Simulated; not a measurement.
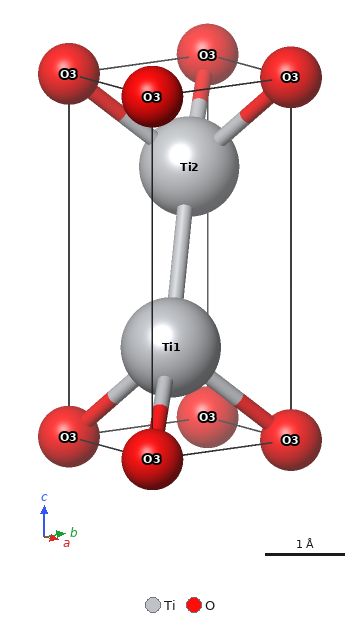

The structure (ball-and-stick view of the cell of the calculation, seen slightly off an axis; atoms are numbered from 1 in the order of the input).

# Single-point calculation, with input and output: Ti$_{2}$O

The run: single-point calculation of Ti$_{2}$O (P-3m1, 3 atoms in the cell). Method and program: DFT, PBE, plane waves, PAW, no spin polarisation.

The structure derives from an entry of the Crystallography Open Database. Some settings of this run were made unusual or wrong on purpose. Figures and captions count atoms from 1; the log counts them from 0 in places.

The input
```yaml
crystal:
  lattice:
    - [2.8467031095, 0.0, 0.0]
    - [-1.4233515547, 2.4653172099, 0.0]
    - [0.0, 0.0, 4.6307516845]
  atoms:
    - { symbol: Ti, position: [0.6666666667, 0.3333333333, 0.2700107784] }
    - { symbol: Ti, position: [0.3333333333, 0.6666666667, 0.7299892216] }
    - { symbol: O, position: [0.0, 0.0, 0.0] }
basis:
  ecutwfc: 420
kpoints:
  mp_grid: { grid: [18, 18, 10] }
hamiltonian:
  xc: pbe
scf:
  occupations: { method: gaussian, width: 0.1 }
  convergence: { dr2_threshold: 1.0e-16 }
  max_iter: 75
output:
  forces: true
  eigenvalues: true
  stress: true
```

Launch command:
```bash
dft run input.yaml --threads 1 --pin off --max-ram 2560MiB --backend cpu --events-out ev --progress --plain --runs-dir out
```

Output
```
Engine: dft, x86_64-unknown-linux-gnu
Pseudopotentials: kind: paw
Pseudopotential: Ti, paw, valence charge 12, recommended cutoff 420 eV (normal), Ti.paw
Pseudopotential: O, paw, valence charge 6, recommended cutoff 420 eV (normal), O.paw
Functional definition: PBE
  parameter kappa = 0.804
  parameter beta = 0.06672455060314922
  exchange = pbe_x(kappa = kappa, mu = beta*pi^2/3)
  correlation = pbe_c(beta = beta)
Crystal: 3 atoms, lattice volume = 32.499 Å³
Basis set: ecut = 420 eV, 627 PW (Γ), exchange–correlation on 40×40×64 points (8 copies of the dense FFT grid, shifted against one another)
Bands: 19, of which v1, the nominal top of the filled ones, is band 15 counted from 1 (14 counted from 0)
Symmetry: 12 space group operations
Space group: P-3m1 (ITA 164), of the structure as read, at distance tolerance 3.2e-5 Å
k-points: 330 of 3240
Non-local potential: Ti, projectors of the file, l = 0: 3, l = 1: 2, l = 2: 3, l = 3: 1
Non-local potential: O, projectors of the file, l = 0: 2, l = 1: 2, l = 2: 1
PAW form: soft (Blöchl's): semilocal exchange-correlation on the pseudo side does not see the compensation charge
PAW one-centre angular grid: Ti, 590 points (default); XC on 64 Gauss nodes
PAW one-centre angular grid: O, 110 points (default); XC on 64 Gauss nodes
Initial density: superposition of atomic densities (neutral atoms: chi_scale 0, normalization atom), corrected by the library's trained network
Initial wavefunctions: pseudopotential atomic-orbital guess
Functional: x = pbe(κ = 0.804, μ = 0.2195149727645171), c = pbe(β = 0.06672455060314922)
SCF iter   1: F=—  HF=-5569.340296 eV  |F-HF|=—  |Δ(HF+E_count)|=         —  Δρ=9.44e-3  dr2=3.45e-2  ethr=1.77e-3  ⟨swp⟩=4.2  Hψ=23732  notcnv=0
preconditioner: auto → none  [metal: Δε(μ)=0.008 eV  Ē_g=8.617 eV  σ=0.100 eV  W_gap=0.04  n_scr=8 (ndim 8)  ℏωp=24.4 eV  f_vac=0.000  D(μ)=0.87/eV (n_scr^D=2)  sad-step TF]
SCF iter   2: F=—  HF=-5569.335877 eV  |F-HF|=—  |Δ(HF+E_count)|=   4.42e-3  Δρ=5.81e-3  dr2=1.74e-2  ethr=1.15e-4  ⟨swp⟩=1.0  Hψ=8910  notcnv=0
SCF iter   3: F=—  HF=-5569.332592 eV  |F-HF|=—  |Δ(HF+E_count)|=   3.28e-3  Δρ=2.72e-3  dr2=3.74e-3  ethr=5.79e-5  ⟨swp⟩=2.0  Hψ=9771  notcnv=0
SCF iter   4: F=—  HF=-5569.331714 eV  |F-HF|=—  |Δ(HF+E_count)|=   8.78e-4  Δρ=3.75e-4  dr2=7.02e-5  ethr=1.25e-5  ⟨swp⟩=2.0  Hψ=9043  notcnv=0
SCF iter   5: F=—  HF=-5569.331666 eV  |F-HF|=—  |Δ(HF+E_count)|=   4.80e-5  Δρ=1.11e-4  dr2=2.58e-6  ethr=2.34e-7  ⟨swp⟩=2.0  Hψ=9634  notcnv=0
SCF iter   6: F=—  HF=-5569.331668 eV  |F-HF|=—  |Δ(HF+E_count)|=   1.75e-6  Δρ=2.44e-5  dr2=9.94e-8  ethr=8.61e-9  ⟨swp⟩=3.0  Hψ=10741  notcnv=0
SCF iter   7: F=—  HF=-5569.331668 eV  |F-HF|=—  |Δ(HF+E_count)|=   4.83e-8  Δρ=5.02e-6  dr2=6.01e-9  ethr=3.31e-10  ⟨swp⟩=2.0  Hψ=9463  notcnv=0
SCF iter   8: F=—  HF=-5569.331668 eV  |F-HF|=—  |Δ(HF+E_count)|=  2.47e-10  Δρ=8.44e-7  dr2=8.76e-11  ethr=2.00e-11  ⟨swp⟩=2.1  Hψ=9416  notcnv=0
SCF iter   9: F=—  HF=-5569.331668 eV  |F-HF|=—  |Δ(HF+E_count)|=  5.64e-11  Δρ=1.16e-7  dr2=1.65e-12  ethr=2.92e-13 (applied; sched 1.00e-12)  ⟨swp⟩=2.0  Hψ=8885  notcnv=0
SCF iter  10: F=—  HF=-5569.331668 eV  |F-HF|=—  |Δ(HF+E_count)|=    0.00e0  Δρ=1.82e-8  dr2=7.63e-14  ethr=5.51e-15 (applied; sched 1.00e-12)  ⟨swp⟩=2.6  Hψ=10844  notcnv=0
SCF iter  11: F=—  HF=-5569.331668 eV  |F-HF|=—  |Δ(HF+E_count)|=    0.00e0  Δρ=2.57e-9  dr2=1.28e-15  ethr=2.54e-16 (applied; sched 1.00e-12)  ⟨swp⟩=3.0  Hψ=11460  notcnv=0
SCF iter  12: F=-5569.331668 eV  HF=-5569.331668 eV  |F-HF|=0.00e0  |Δ(HF+E_count)|=  1.82e-12  Δρ=3.77e-10  dr2=1.47e-17  ethr=1.00e-12  ⟨swp⟩=2.2  Hψ=12663  notcnv=0
the search or the solves at the SCF's close seem to have found levels that the self-consistency loop had missed (the run counts 1). By its estimate they hold under 1e-12 electrons; where the run keeps them, the occupations were computed again with them
SCF 1 converged in 12 iterations: F = -5569.331668 eV  dr2 = 1.47e-17
  greatest PAW one-centre occupation: 0.999 electrons in one spin orbital (limit 2), on the Ti atom at site 1 (counted from 0), in its partial waves of l = 0
```

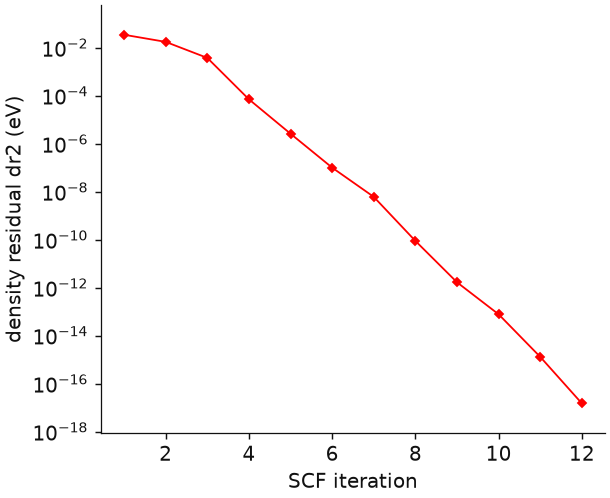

Convergence of the self-consistent field: density residual dr2 against the SCF iteration. The residual falls at every step.

```
SCF converged after 12 iterations
Free energy (F): -5569.331668 eV
Harris-Foulkes:  -5569.331668 eV  (|F-HF|=0.00e0)
Internal energy: -5569.327259 eV  (E = F + TS)
E sigma→0 (E₀):  -5569.329464 eV
Entropy (-TS):   -0.004408 eV (-1.469 meV/atom)
Fermi energy:    17.405863 eV
--- Per-component energies (eV) ---
  E_band       = -199.932843
  E_kinetic    = 733.384290
  E_local      = -1601.683332  (includes V_loc(G=0)·N_el)
  E_nonlocal   = 63.507791
  E_hartree    = 664.178661
  E_xc         = -273.425641
  E_vxc        = -344.571808  (∫ρ·V_xc dr)
  E_paw        = -2254.485217  (= ΣΔE_a)
  E_vpaw       = -378.929772  (= ΣTr[D̂ρ^β])
  E_aug_tail   = 0.002667  (compensation charges beyond the density's cutoff)
  E_ewald      = -2900.806478
  E_smearing   = -0.004408  (= −TS)
  E_closure    = -0.000000  (closes the sum)
  Σ components = -5569.331668   (vs F -5569.331668, Δ=0.00e0)
--- Forces (eV/Å), atoms counted from 1 ---
  atom   1  Ti     0.00000000     0.00000000    -0.00036709
  atom   2  Ti    -0.00000000    -0.00000000     0.00036709
  atom   3  O     -0.00000000     0.00000000     0.00000000
  max |Σ_I F_I| component: 2.31e-17 eV/Å
--- Stress (GPa, compression-positive) ---
       30.328474       0.000000      -0.000000
        0.000000      30.328474      -0.000000
       -0.000000      -0.000000      30.354439
  P = ⅓ Tr σ = 30.3371 GPa (303.371 kbar)
--- Band table (eV; the first three rows and the last of 330) ---
  k-point 0: bands = ["-39.6060", "-39.4030", "-16.4842", "-15.5025", "-15.5025", "-15.4031", "-15.3832", "-15.3832", "-4.1971", "9.2144", "10.9921", "10.9921", "13.8047", "17.1865", "17.6193", "18.0097", "18.0097", "18.6137", "18.6137"]
  k-point 1: bands = ["-39.6020", "-39.4072", "-16.4598", "-15.5008", "-15.5008", "-15.4316", "-15.3849", "-15.3849", "-4.1877", "9.1716", "10.9834", "10.9834", "13.9160", "16.9744", "17.8447", "17.9800", "17.9800", "18.5350", "18.5350"]
  k-point 2: bands = ["-39.5905", "-39.4190", "-16.3886", "-15.5135", "-15.4960", "-15.4960", "-15.3896", "-15.3896", "-4.1630", "9.0651", "10.9611", "10.9611", "14.2223", "16.6565", "17.8510", "17.8510", "18.1894", "18.6628", "18.6628"]
  k-point 329: bands = ["-39.3748", "-39.3748", "-16.1302", "-16.1302", "-16.0002", "-15.9936", "-15.5241", "-15.5241", "-3.6404", "9.2519", "9.2519", "10.0480", "15.8236", "16.6297", "16.6297", "18.8208", "18.8208", "19.0301", "20.6013"]
```

What the run reported

```csv
quantity,value
outcome,converged
space group (tolerance 0.01 Å),P-3m1 (164)
electrons treated,30
free energy,−5569.3317 eV
Fermi energy,17.406 eV
gap on the k-point mesh,none (metallic)
pressure,30.34 GPa
largest force (length of the vector),under 0.001 eV/Å
hardware,"1 thread of AMD EPYC (Zen 3), 32 GiB of memory available, shared host"
wall time,13 s
peak memory,0.5 GiB
```

Notes

This input holds a deliberate fault: an extremely tight threshold (`scf.convergence.dr2_threshold`). The threshold was met all the same, at the cost of more iterations.
